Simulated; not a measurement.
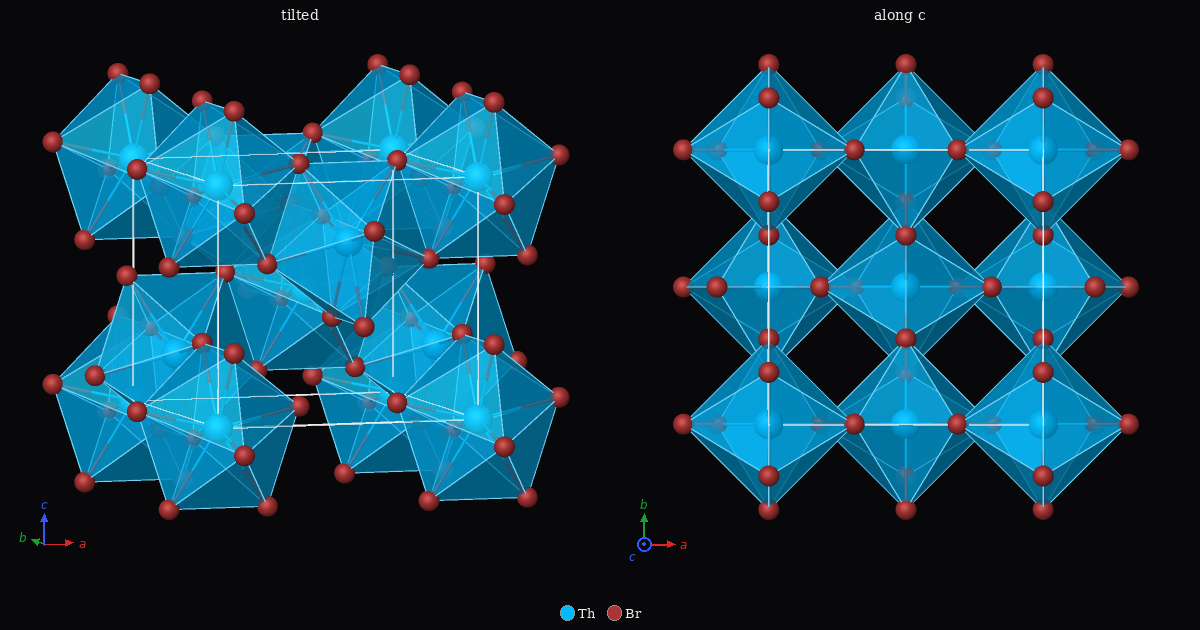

The crystal in a polyhedral representation, seen slightly off an axis and along the c axis. Lines trace the edges of the conventional unit cell. Some atoms of the next cells are drawn as well. Cell: a = 8.99 Å, b = 8.99 Å, c = 8.01 Å, α = 90.00°, β = 90.00°, γ = 90.00°.

Where the cell comes from: a structure as deposited in the Crystallography Open Database, scaled to 101.9 % of the listed volume. No relaxation was applied. It went into a calculation with the program.

Question: Give a description of the structure.

Answer: Composition: ThBr$_{4}$. Its lattice is body-centred tetragonal, its space group I4_1/amd (No. 141). Cell content: 4 Th, 16 Br, that is 4 formula units. About every Th there are eight Br at about 2.9 to 3.1 Å. Each Br has two Th in a bent arrangement at about 2.9 to 3.1 Å. The bonds build a three-dimensional framework.

Calculation details: DFT, PAW plane waves, PBE; a plane-wave cutoff of 420 eV, k-points about 0.21 Å⁻¹ apart, Gaussian smearing of 0.21 eV, no spin polarisation.

Question: Classify it as metallic or gapped, with the value.

Answer: A semiconductor at this level, with a gap of 2.93 eV on the k-mesh.

Question: What net charge does each kind of atom have (Bader)?

Answer: Th +2.35 e; Br -0.59 e.

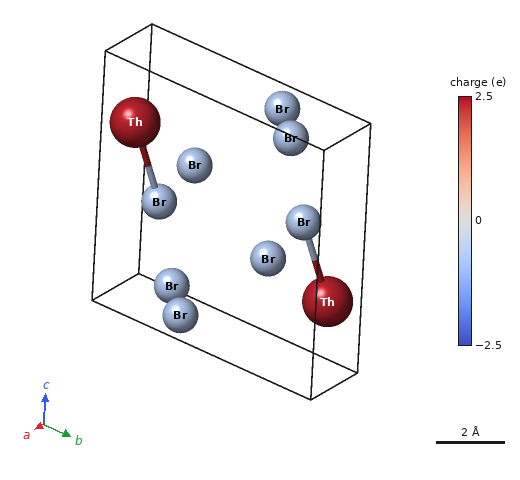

The atoms coloured by those charges. The run's cell of 10 atoms is drawn, so axes and origin can differ from the first picture.

Question: Do the forces and the stress vanish for this geometry?

Answer: No. The largest force is 0.11 eV/Å, on Br. The pressure is 0.8 GPa, so the cell would expand.

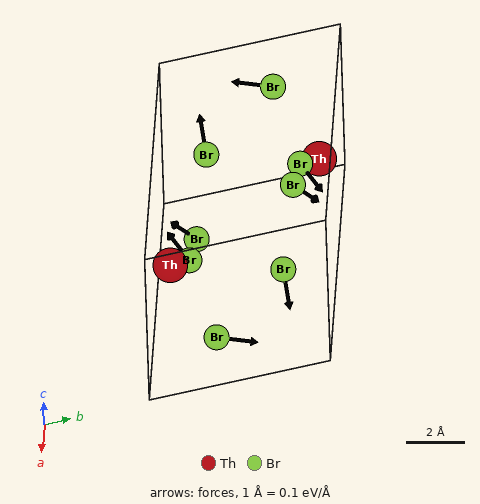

The forces as arrows. The run's cell of 10 atoms is drawn, so axes and origin can differ from the first picture.

Time and hardware: the run behind this (10 atoms in its input) took 2.8 min (wall time) on one thread (processor not recorded). The program was a development build.
